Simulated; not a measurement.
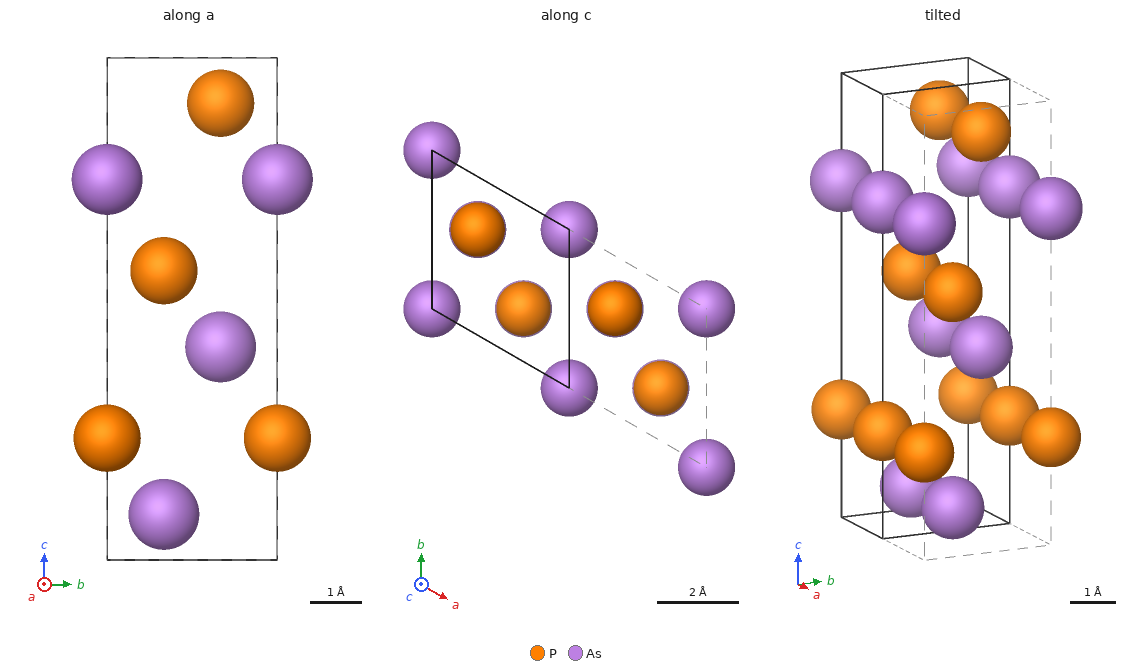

Spheres-only representation of a periodic structure, projected along the a axis, along the c axis and slightly off an axis. The conventional unit cell (solid box) is repeated to 2×1×1 cells.

What can be read from this drawing?

The structure is one of AsP. The symmetry is that of R3m (No. 160), on a rhombohedral (trigonal R) lattice. Cell content 3 As, 3 P; Z = 3. The neighbours of P are six As in a distorted octahedral arrangement at about 2.7 to 2.9 Å. Each As atom has six P in a distorted octahedral arrangement at about 2.7 to 2.9 Å around it.

It goes back to a structure listed in the Materials Project. The cell was then strained or its atoms displaced on purpose. It was run through an electronic-structure code as a DFT input.

At this level of theory the cell isn't at rest (stretched, at -12 GPa and force components up to 1.2 eV/Å), so its distances can differ from those at equilibrium, the more so the softer the solid.

Time and hardware: the PBE single point behind this (2 atoms in its input) took 21 s of wall time on one thread (processor not recorded). The program was a development build.
